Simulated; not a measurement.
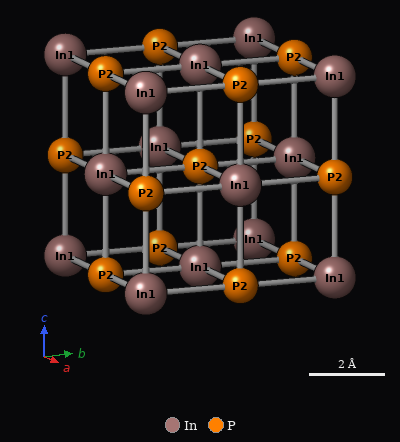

**Figure 1.** The input geometry (ball-and-stick view of the cell 4 times as large as that of the calculation, set on its symmetry axes, seen slightly off an axis; atoms are numbered from 1 in the order of the input). An atom can appear more than once, as a periodic image.

# Single-point calculation, with input and output: InP

- system: InP (Fm-3m, 2 atoms in the cell)
- method: DFT, PBE, plane waves, PAW, no spin polarisation

The structure derives from an entry of the Crystallography Open Database. Some settings of this run were made unusual or wrong on purpose. Figures and captions count atoms from 1; the log counts them from 0 in places.

**Input**
```yaml
crystal:
  lattice:
    - [3.9175984283, 0.0, 0.0]
    - [0.0, 5.5403208292, 0.0]
    - [1.9587992141, 2.7701604146, 1.9587992141]
  atoms:
    - { symbol: In, position: [0.0, 0.0, 0.0] }
    - { symbol: P, position: [0.0, 0.5, 0.0] }
basis:
  ecutwfc: 420
kpoints:
  mp_grid: { grid: [9, 6, 17] }
hamiltonian:
  xc: pbe
scf:
  occupations: { method: gaussian, width: 0.1 }
  mixing: { algorithm: anderson, beta: 0.001, ndim: 1 }
  max_iter: 75
output:
  forces: true
  eigenvalues: true
  stress: true
```

Machine: 2 threads of Intel Xeon @ 2.50GHz (Skylake/Cascade Lake), 192 GiB of memory available, shared host.

Run as:
```bash
dft run input.yaml --threads 2 --pin off --max-ram 5120MiB --backend cpu --events-out ev --progress --plain --runs-dir out
```

**What the program printed**
```
Warning: crystal.symmetry: narrowed to the stabiliser of the k-point mesh — unitary ops 48 → 2; excluded 46 operations that carry a point of the 9×6×17 mesh (shift [0, 0, 0]) off the mesh (the run samples exactly the mesh kpoints.mp_grid names, as under crystal.symmetry.detect: false, and its converged state has the mesh's symmetry, not the crystal's; ε∞, the Born charges and the force constants of a linear response (`dielectric:` by the response, `phonons.method: dfpt`) are averaged over those of the crystal's operations that the state keeps within a tolerance, where `mesh_tensors`, `unaveraged_element` or `gamma_mean_max_change_ev_ang2` stands beside them; a row that `dielectric.field_direction` solves alone is averaged likewise, with nothing beside; a Γ-centred mesh of equal divisions is mapped onto itself by every operation and keeps the whole group, as does a half-shifted one under kpoints.further_shifts: images)
Engine: dft, x86_64-unknown-linux-gnu
Pseudopotentials: kind: paw
Pseudopotential: In, paw, valence charge 13, recommended cutoff 420 eV (normal), In.paw
Pseudopotential: P, paw, valence charge 5, recommended cutoff 420 eV (normal), P.paw
Functional definition: PBE
  parameter kappa = 0.804
  parameter beta = 0.06672455060314922
  exchange = pbe_x(kappa = kappa, mu = beta*pi^2/3)
  correlation = pbe_c(beta = beta)
Crystal: 2 atoms, lattice volume = 42.515 Å³
Basis set: ecut = 420 eV, 869 PW (Γ), exchange–correlation on 54×80×54 points (8 copies of the dense FFT grid, shifted against one another)
Bands: 13, of which v1, the nominal top of the filled ones, is band 9 counted from 1 (8 counted from 0)
Symmetry: 2 space group operations
k-points: 460 of 918
Non-local potential: In, projectors of the file, l = 0: 2, l = 1: 2, l = 2: 2, l = 3: 2
Non-local potential: P, projectors of the file, l = 0: 2, l = 1: 2, l = 2: 2
PAW form: soft (Blöchl's): semilocal exchange-correlation on the pseudo side does not see the compensation charge
PAW one-centre angular grid: In, 590 points (default); XC on 64 Gauss nodes
PAW one-centre angular grid: P, 110 points (default); XC on 64 Gauss nodes
Initial density: superposition of atomic densities (neutral atoms: chi_scale 0, normalization atom), corrected by the library's trained network
Initial wavefunctions: pseudopotential atomic-orbital guess
Functional: x = pbe(κ = 0.804, μ = 0.2195149727645171), c = pbe(β = 0.06672455060314922)
SCF iter   1: F=—  HF=-6353.523947 eV  |F-HF|=—  |Δ(HF+E_count)|=         —  Δρ=2.64e-3  dr2=6.17e-3  ethr=1.77e-3  ⟨swp⟩=5.9  Hψ=37779  notcnv=0
preconditioner: auto → Kerker (q_TF=auto, 2.364 Å⁻¹)  [metal: Δε(μ)=0.003 eV  Ē_g=14.772 eV  σ=0.100 eV  W_gap=0.02  n_scr=14 (ndim 1)  ℏωp=24.2 eV  f_vac=0.000  D(μ)=1.30/eV (n_scr^D=14)]
SCF iter   2: F=—  HF=-6353.522949 eV  |F-HF|=—  |Δ(HF+E_count)|=   9.98e-4  Δρ=2.69e-3  dr2=6.21e-3  ethr=3.43e-5  ⟨swp⟩=1.6  Hψ=10179  notcnv=0
SCF iter   3: F=—  HF=-6353.522945 eV  |F-HF|=—  |Δ(HF+E_count)|=   3.72e-6  Δρ=2.68e-3  dr2=6.18e-3  ethr=3.43e-5  ⟨swp⟩=1.1  Hψ=6023  notcnv=0
SCF iter   4: F=—  HF=-6353.522940 eV  |F-HF|=—  |Δ(HF+E_count)|=   5.11e-6  Δρ=2.68e-3  dr2=6.18e-3  ethr=3.43e-5  ⟨swp⟩=1.2  Hψ=6067  notcnv=0
SCF iter   5: F=—  HF=-6353.522936 eV  |F-HF|=—  |Δ(HF+E_count)|=   4.14e-6  Δρ=2.68e-3  dr2=6.16e-3  ethr=3.43e-5  ⟨swp⟩=1.1  Hψ=6051  notcnv=0
SCF iter   6: F=—  HF=-6353.522932 eV  |F-HF|=—  |Δ(HF+E_count)|=   3.78e-6  Δρ=2.68e-3  dr2=6.15e-3  ethr=3.42e-5  ⟨swp⟩=1.2  Hψ=6072  notcnv=0
SCF iter   7: F=—  HF=-6353.522929 eV  |F-HF|=—  |Δ(HF+E_count)|=   3.58e-6  Δρ=2.68e-3  dr2=6.14e-3  ethr=3.42e-5  ⟨swp⟩=1.2  Hψ=6059  notcnv=0
SCF iter   8: F=—  HF=-6353.522925 eV  |F-HF|=—  |Δ(HF+E_count)|=   3.35e-6  Δρ=2.67e-3  dr2=6.12e-3  ethr=3.41e-5  ⟨swp⟩=1.1  Hψ=6051  notcnv=0
SCF iter   9: F=—  HF=-6353.522922 eV  |F-HF|=—  |Δ(HF+E_count)|=   2.93e-6  Δρ=2.67e-3  dr2=6.12e-3  ethr=3.40e-5  ⟨swp⟩=1.2  Hψ=6063  notcnv=0
SCF iter  10: F=—  HF=-6353.522919 eV  |F-HF|=—  |Δ(HF+E_count)|=   3.36e-6  Δρ=2.67e-3  dr2=6.09e-3  ethr=3.40e-5  ⟨swp⟩=1.1  Hψ=6058  notcnv=0
SCF iter  11: F=—  HF=-6353.522916 eV  |F-HF|=—  |Δ(HF+E_count)|=   3.29e-6  Δρ=2.67e-3  dr2=6.09e-3  ethr=3.39e-5  ⟨swp⟩=1.2  Hψ=6094  notcnv=0
SCF iter  12: F=—  HF=-6353.522913 eV  |F-HF|=—  |Δ(HF+E_count)|=   2.93e-6  Δρ=2.66e-3  dr2=6.07e-3  ethr=3.39e-5  ⟨swp⟩=1.2  Hψ=6071  notcnv=0
SCF iter  13: F=—  HF=-6353.522910 eV  |F-HF|=—  |Δ(HF+E_count)|=   2.47e-6  Δρ=2.66e-3  dr2=6.07e-3  ethr=3.37e-5  ⟨swp⟩=1.1  Hψ=6048  notcnv=0
SCF iter  14: F=—  HF=-6353.522908 eV  |F-HF|=—  |Δ(HF+E_count)|=   2.47e-6  Δρ=2.65e-3  dr2=6.04e-3  ethr=3.37e-5  ⟨swp⟩=1.1  Hψ=6040  notcnv=0
SCF iter  15: F=—  HF=-6353.522905 eV  |F-HF|=—  |Δ(HF+E_count)|=   3.29e-6  Δρ=2.66e-3  dr2=6.05e-3  ethr=3.36e-5  ⟨swp⟩=1.2  Hψ=6078  notcnv=0
SCF iter  16: F=—  HF=-6353.522901 eV  |F-HF|=—  |Δ(HF+E_count)|=   3.57e-6  Δρ=2.65e-3  dr2=6.02e-3  ethr=3.36e-5  ⟨swp⟩=1.1  Hψ=6052  notcnv=0
SCF iter  17: F=—  HF=-6353.522897 eV  |F-HF|=—  |Δ(HF+E_count)|=   4.52e-6  Δρ=2.65e-3  dr2=6.02e-3  ethr=3.34e-5  ⟨swp⟩=1.2  Hψ=6065  notcnv=0
SCF iter  18: F=—  HF=-6353.522893 eV  |F-HF|=—  |Δ(HF+E_count)|=   3.50e-6  Δρ=2.64e-3  dr2=6.00e-3  ethr=3.34e-5  ⟨swp⟩=1.1  Hψ=6045  notcnv=0
SCF iter  19: F=—  HF=-6353.522889 eV  |F-HF|=—  |Δ(HF+E_count)|=   3.97e-6  Δρ=2.65e-3  dr2=6.00e-3  ethr=3.33e-5  ⟨swp⟩=1.1  Hψ=6056  notcnv=0
SCF iter  20: F=—  HF=-6353.522885 eV  |F-HF|=—  |Δ(HF+E_count)|=   3.73e-6  Δρ=2.64e-3  dr2=5.97e-3  ethr=3.33e-5  ⟨swp⟩=1.1  Hψ=6041  notcnv=0
SCF iter  21: F=—  HF=-6353.522881 eV  |F-HF|=—  |Δ(HF+E_count)|=   3.91e-6  Δρ=2.64e-3  dr2=5.97e-3  ethr=3.32e-5  ⟨swp⟩=1.1  Hψ=6041  notcnv=0
SCF iter  22: F=—  HF=-6353.522878 eV  |F-HF|=—  |Δ(HF+E_count)|=   3.72e-6  Δρ=2.64e-3  dr2=5.95e-3  ethr=3.32e-5  ⟨swp⟩=1.1  Hψ=6022  notcnv=0
SCF iter  23: F=—  HF=-6353.522874 eV  |F-HF|=—  |Δ(HF+E_count)|=   3.72e-6  Δρ=2.63e-3  dr2=5.95e-3  ethr=3.31e-5  ⟨swp⟩=1.1  Hψ=6028  notcnv=0
SCF iter  24: F=—  HF=-6353.522870 eV  |F-HF|=—  |Δ(HF+E_count)|=   3.83e-6  Δρ=2.63e-3  dr2=5.93e-3  ethr=3.30e-5  ⟨swp⟩=1.1  Hψ=6031  notcnv=0
SCF iter  25: F=—  HF=-6353.522867 eV  |F-HF|=—  |Δ(HF+E_count)|=   3.43e-6  Δρ=2.63e-3  dr2=5.92e-3  ethr=3.29e-5  ⟨swp⟩=1.1  Hψ=6012  notcnv=0
SCF iter  26: F=—  HF=-6353.522863 eV  |F-HF|=—  |Δ(HF+E_count)|=   3.71e-6  Δρ=2.63e-3  dr2=5.90e-3  ethr=3.29e-5  ⟨swp⟩=1.1  Hψ=6023  notcnv=0
SCF iter  27: F=—  HF=-6353.522860 eV  |F-HF|=—  |Δ(HF+E_count)|=   3.36e-6  Δρ=2.62e-3  dr2=5.90e-3  ethr=3.28e-5  ⟨swp⟩=1.1  Hψ=6015  notcnv=0
SCF iter  28: F=—  HF=-6353.522856 eV  |F-HF|=—  |Δ(HF+E_count)|=   3.32e-6  Δρ=2.62e-3  dr2=5.88e-3  ethr=3.28e-5  ⟨swp⟩=1.1  Hψ=6012  notcnv=0
SCF iter  29: F=—  HF=-6353.522853 eV  |F-HF|=—  |Δ(HF+E_count)|=   3.38e-6  Δρ=2.62e-3  dr2=5.87e-3  ethr=3.27e-5  ⟨swp⟩=1.1  Hψ=6010  notcnv=0
SCF iter  30: F=—  HF=-6353.522850 eV  |F-HF|=—  |Δ(HF+E_count)|=   3.40e-6  Δρ=2.61e-3  dr2=5.86e-3  ethr=3.26e-5  ⟨swp⟩=1.1  Hψ=6016  notcnv=0
SCF iter  31: F=—  HF=-6353.522846 eV  |F-HF|=—  |Δ(HF+E_count)|=   3.32e-6  Δρ=2.61e-3  dr2=5.85e-3  ethr=3.25e-5  ⟨swp⟩=1.1  Hψ=6008  notcnv=0
SCF iter  32: F=—  HF=-6353.522841 eV  |F-HF|=—  |Δ(HF+E_count)|=   5.73e-6  Δρ=2.61e-3  dr2=5.84e-3  ethr=5.56e-6  ⟨swp⟩=2.3  Hψ=21238  notcnv=0
Mixer restart at iter 32: flushing history
iteration 32: the SCF's residuals had fallen too slowly under its mixing. It goes on by minimising its free energy, and can end on another state than longer mixing would; under `scf.algorithm: density_mixing` no SCF does so, but by `scf.convergence.dm_fallback`
SCF iter  33: F=—  HF=-6353.521518 eV  |F-HF|=—  |Δ(HF+E_count)|=   1.32e-3  Δρ=8.89e-4  dr2=5.43e-4  ethr=5.56e-6  ⟨swp⟩=4.4  Hψ=56404  notcnv=0
SCF iter  34: F=—  HF=-6353.521334 eV  |F-HF|=—  |Δ(HF+E_count)|=   1.84e-4  Δρ=3.15e-5  dr2=4.35e-7  ethr=3.02e-6  ⟨swp⟩=3.9  Hψ=27452  notcnv=0
SCF iter  35: F=-6353.521334 eV  HF=-6353.521334 eV  |F-HF|=1.26e-9  |Δ(HF+E_count)|=   8.34e-8  Δρ=2.26e-6  dr2=2.54e-9  ethr=5.56e-10  ⟨swp⟩=3.1  Hψ=24913  notcnv=0
SCF iter  36: F=-6353.521334 eV  HF=-6353.521334 eV  |F-HF|=1.26e-9  |Δ(HF+E_count)|=  2.36e-11  Δρ=2.26e-6  dr2=2.54e-9  ethr=1.41e-11  ⟨swp⟩=1.6  Hψ=24053  notcnv=0
SCF 1 converged in 36 iterations: F = -6353.521334 eV  dr2 = 2.54e-9
  greatest PAW one-centre occupation: 0.982 electrons in one spin orbital (limit 2), on the In atom at site 0 (counted from 0), in its partial waves of l = 2
```

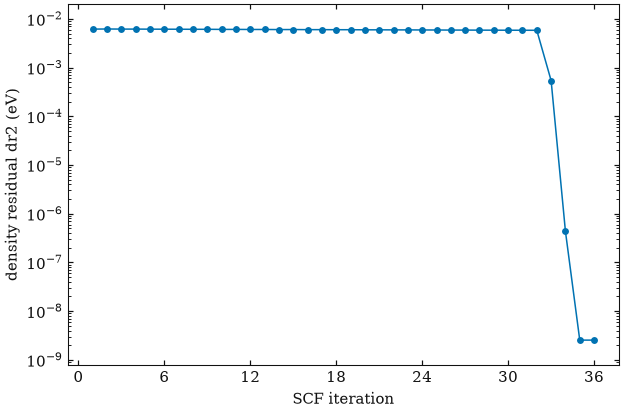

**Figure 2.** Convergence of the self-consistent field: density residual dr2 against the SCF iteration. The residual lingers near 6 × 10⁻³ from about step 1 to 32 before it falls again.

```
SCF converged after 36 iterations
Free energy (F): -6353.521334 eV
Harris-Foulkes:  -6353.521334 eV  (|F-HF|=1.26e-9)
Internal energy: -6353.514845 eV  (E = F + TS)
E sigma→0 (E₀):  -6353.518090 eV
Entropy (-TS):   -0.006489 eV (-3.245 meV/atom)
Fermi energy:    9.170867 eV
--- Per-component energies (eV) ---
  E_band       = -13.882504
  E_kinetic    = 311.804088
  E_local      = -1195.637516  (includes V_loc(G=0)·N_el)
  E_nonlocal   = 401.564373
  E_hartree    = 469.715958
  E_xc         = -276.117919
  E_vxc        = -159.287628  (∫ρ·V_xc dr)
  E_paw        = -4724.859627  (= ΣΔE_a)
  E_vpaw       = -311.756917  (= ΣTr[D̂ρ^β])
  E_aug_tail   = 0.000029  (compensation charges beyond the density's cutoff)
  E_ewald      = -1339.984231
  E_smearing   = -0.006489  (= −TS)
  E_closure    = -0.000000  (closes the sum)
  Σ components = -6353.521334   (vs F -6353.521334, Δ=0.00e0)
--- Forces (eV/Å), atoms counted from 1 ---
  atom   1  In     0.00000000     0.00000000     0.00000000
  atom   2  P      0.00000000     0.00000000     0.00000000
  max |Σ_I F_I| component: 0.00e0 eV/Å
--- Stress (GPa, compression-positive) ---
       -0.355780       0.035385      -0.055432
        0.035385       0.407331      -0.029952
       -0.055432      -0.029952      -0.158032
  P = ⅓ Tr σ = -0.0355 GPa (-0.355 kbar)
--- Band table (eV; the first three rows and the last of 460) ---
  k-point 0: bands = ["-5.0458", "-5.0431", "-5.0263", "-5.0247", "-5.0242", "-2.8303", "8.8861", "8.8888", "8.8938", "9.6850", "16.2486", "16.2525", "16.2537"]
  k-point 1: bands = ["-5.0522", "-5.0450", "-5.0254", "-5.0201", "-5.0183", "-2.7153", "7.7286", "8.7168", "8.9975", "10.7783", "15.6505", "15.8624", "16.2166"]
  k-point 2: bands = ["-5.0677", "-5.0578", "-5.0262", "-5.0081", "-4.9968", "-2.3720", "6.3288", "8.1971", "9.2738", "11.9927", "14.4927", "14.5974", "15.0852"]
  k-point 459: bands = ["-5.3121", "-5.0651", "-5.0118", "-4.9300", "-4.9218", "-0.0290", "4.4985", "5.9367", "6.7999", "8.5191", "13.5570", "17.0212", "18.2910"]
```

**Outcome**

- outcome: converged
- space group (tolerance 0.01 Å): Fm-3m (225)
- electrons treated: 18
- free energy: −6353.5213 eV
- Fermi energy: 9.171 eV
- gap on the k-point mesh: none (metallic)
- pressure: −0.04 GPa
- largest force (length of the vector): under 0.001 eV/Å
- wall time: 61 s (CPU time 1.9 min)
- peak memory: 0.86 GiB

**Remarks**

A setting was made wrong on purpose: mixing far too weak (`scf.mixing`). It hardly changed the energy here: the run converged to that of the sound run within 1 meV per atom. Warnings of the run: the k-point mesh lowers the symmetry that the run can use.
